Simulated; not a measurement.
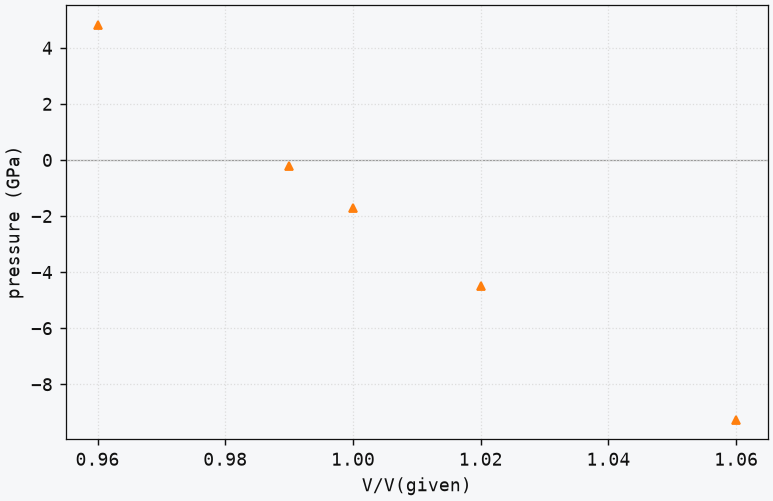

The picture above shows the pressure against V/V(given) for TiSi₂, space group Fddd (No. 70).

Structure:
```
Ti Si
1.0
     0.00000    4.11800    4.26150
     2.38650    0.00000    4.26150
     2.38650    4.11800    0.00000
Ti Si
2 4
Direct
  0.75000 0.75000 0.75000
  0.50000 0.50000 0.50000
  0.08300 0.41700 0.08300
  0.41700 0.08300 0.41700
  0.16700 0.83300 0.16700
  0.83300 0.16700 0.83300
```

Method: periodic Kohn-Sham DFT of a crystal at fixed atoms, scaled to the stated factor times the given cell; pressure positive in compression. Level: PBEsol.

- method: frozen-core PAW
- relativity: scalar
- k mesh: 8×8×8
- occupations: Fermi–Dirac
- smearing width: 0.08 eV
- wave cutoff: 420 eV
- PAW set: soft_2

V(given) is 13.96 Å³/atom.

From this curve and the settings, what does the calculation give for the largest field gradient Vzz at the same points?

The largest field gradient Vzz rises from −3.408 1e21 V/m² at V/V(given) 0.96 to −3.359 1e21 V/m² at 1.06.

```tsv
V/V(given)	largest field gradient Vzz (1e21 V/m²)
0.96	-3.408
0.99	-3.391
1.00	-3.386
1.02	-3.377
1.06	-3.359
```

Note: PAW files made with PBE; no gap: field gradients move with the k mesh; the atomic fractions, and in a volume scan the shape, are frozen while scaling, which makes layered, chain and framework solids too stiff.

Timing: 5 timed runs behind this (inputs of 6 atoms) took 7.7 to 49 s of wall time each (median 8.3 s), on 2 threads of Arm Neoverse V1. Launch command: `dft run input.yaml --threads 2 --pin off --max-ram 8192MiB --backend cpu --events-out ev --progress --plain --runs-dir out`. The hosts were shared, so the times are rough. The program was a development build.
